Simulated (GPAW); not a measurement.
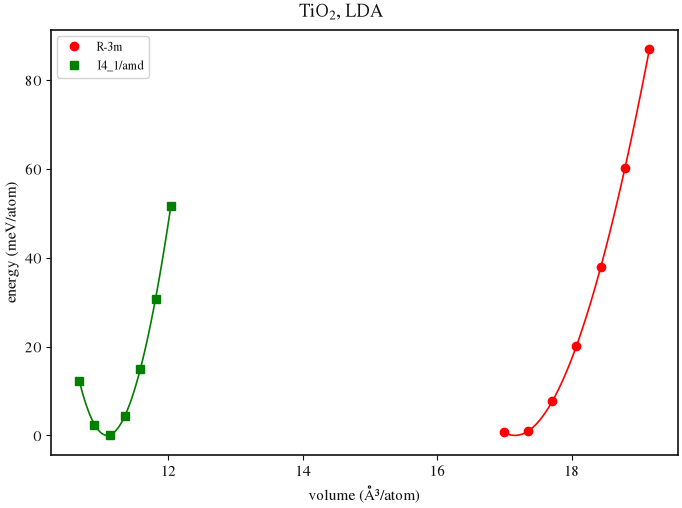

The picture above shows the energy against volume, with one curve for each structure, for TiO₂. Each energy curve has its own zero, so the curves don't rank the structures.

How it was computed, with GPAW 26.7.0: PAW DFT in plane waves, on a grid or in atomic orbitals, no spin polarisation; energies at scaled volumes of the given cell, shape and fractions fixed, counted from the fit's minimum, third-order Birch-Murnaghan fit. Level: LDA.

```tsv
setting	value
k mesh	7×7×7
occupations	Fermi–Dirac
smearing width	0.05 eV
potentials	GPAW PAW data sets (gpaw data 1.2.1)
wave cutoff	800 eV
```

The numbers behind the figure:

R-3m:
```json
{"volume (Å³/atom)": "16.99", "energy (meV/atom)": "0.77"}
{"volume (Å³/atom)": "17.35", "energy (meV/atom)": "0.95"}
{"volume (Å³/atom)": "17.71", "energy (meV/atom)": "7.67"}
{"volume (Å³/atom)": "18.07", "energy (meV/atom)": "20.18"}
{"volume (Å³/atom)": "18.44", "energy (meV/atom)": "37.90"}
{"volume (Å³/atom)": "18.80", "energy (meV/atom)": "60.30"}
{"volume (Å³/atom)": "19.16", "energy (meV/atom)": "86.87"}
```

I4_1/amd:
```json
{"volume (Å³/atom)": "10.67", "energy (meV/atom)": "12.33"}
{"volume (Å³/atom)": "10.90", "energy (meV/atom)": "2.46"}
{"volume (Å³/atom)": "11.13", "energy (meV/atom)": "0.09"}
{"volume (Å³/atom)": "11.35", "energy (meV/atom)": "4.47"}
{"volume (Å³/atom)": "11.58", "energy (meV/atom)": "14.90"}
{"volume (Å³/atom)": "11.81", "energy (meV/atom)": "30.77"}
{"volume (Å³/atom)": "12.04", "energy (meV/atom)": "51.53"}
```

Caveats: shape and atomic fractions are frozen while scaling, which makes layered, chain and framework solids too stiff.

Of two timed runs behind this (LDA equation of state; inputs of 3 to 6 atoms), the shorter took 13 min of wall time and the longer 14 min, on 4 MPI ranks of Intel Xeon at 2.5 GHz (Skylake/Cascade Lake). The hosts were shared with other jobs.
